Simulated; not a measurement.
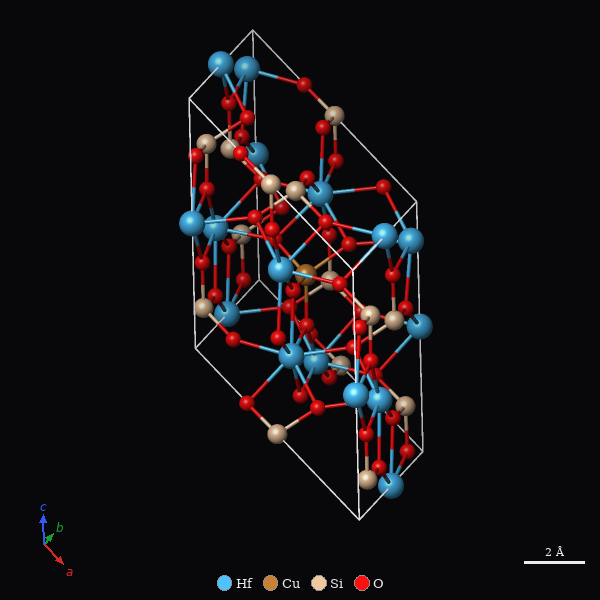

Ball-and-stick model, viewed slightly off an axis. Atoms at the boundary of the supercell (the box) are drawn once for each face, edge or corner they touch. The host is HfSiO₄, in a cell of 48 sites, and the cell carries a charge of +1.

How does this supercell depart from the perfect host?

Answer. Copper on a silicon site (a substitutional impurity). It is bonded to four O at about 1.8 Å. Some metal-metal contacts may not be counted.

Computational set-up: DFT PBE, scalar-relativistic, plane waves, PAW, a basis cut at 420 eV, a 2×2×2 grid in reciprocal space, Gaussian smearing of 0.01 eV, collinear spins.

Is the defect magnetic?

Answer. Yes, a net moment of 4.0 μB per cell in this solution.

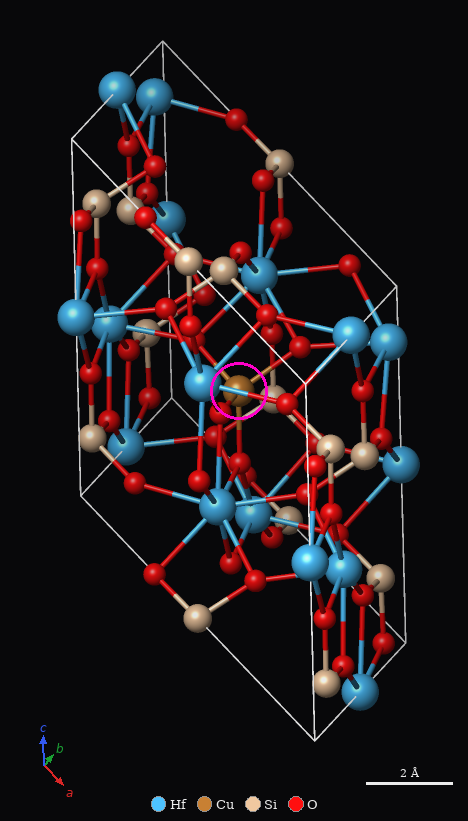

The same cell with a ring at the defect's site.

The atoms were relaxed in the host's cell with DFT PBE, scalar-relativistic, plane waves, PAW.

Time and hardware: the PBE relaxation behind this (48 atoms in its input) took 2 min of wall time on 4 threads of virtual AMD Turin (Zen 5), with a peak memory of 3.1 GiB. The machine was shared, so the time is rough. The program was a development build.
